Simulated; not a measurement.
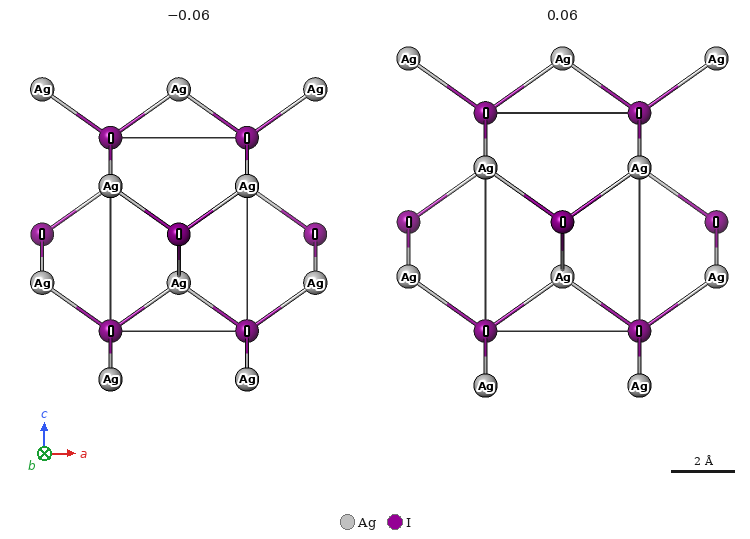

A crystal of AgI (set up in I-4m2), under equal strain along all axes (cell held, atoms fixed by symmetry), with energies (extrapolated to zero smearing) counted from the relaxed crystal, which is the row at zero; the cubic crystal is set up in a tetragonal cell with a = a(cubic)/√2 and c = a(cubic). The picture shows the first and the last member. A ball-and-stick model of the cell of the calculation, seen along the b axis.

Computed with an electronic-structure code: DFT PBE, scalar-relativistic, plane waves, PAW. (plane-wave cutoff 420 eV; k-point mesh 6 × 6 × 4; occupations gaussian; smearing width 0.02 eV; no spin polarisation)

| strain | energy (meV/atom) | a (Å) | c (Å) |
| --- | --- | --- | --- |
| −0.06 | 125.56 | 4.404 | 6.236 |
| −0.04 | 50.83 | 4.497 | 6.369 |
| −0.02 | ? | ? | ? |
| 0.0 | 0.00 | 4.685 | 6.634 |
| 0.02 | 9.79 | 4.779 | 6.767 |
| 0.04 | 36.00 | 4.872 | 6.899 |
| 0.06 | 74.72 | 4.966 | 7.032 |

**Estimate the missing row from the others, and compare with the calculation.**

A parabola through three neighbouring rows (−0.06, −0.04, 0.0) gives, with Lagrange weights, (−0.3333)(125.56) + (1.0000)(50.83) + (0.3333)(0.00) = 8.98 meV/atom. The calculation gives 11.60 meV/atom (a = 4.591 Å, c = 6.501 Å). The estimate is 2.62 meV/atom too low. From the first member to the last: Ag–I 2.698 → 3.042 Å.

The whole series:

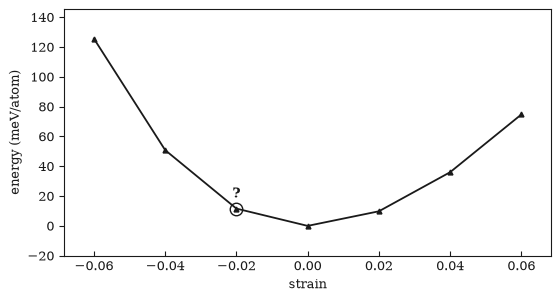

Run times: 7 of the runs behind this (PBE single point; inputs of 4 atoms) took 5.4 to 11 s of wall time each (median 8.7 s), on one thread (processor not recorded). Launch command of the longest: `dft run input.yaml --threads 1 --pin off --max-ram 1331MiB --backend cpu --events-out ev --progress --plain --runs-dir out`. The program was a development build.
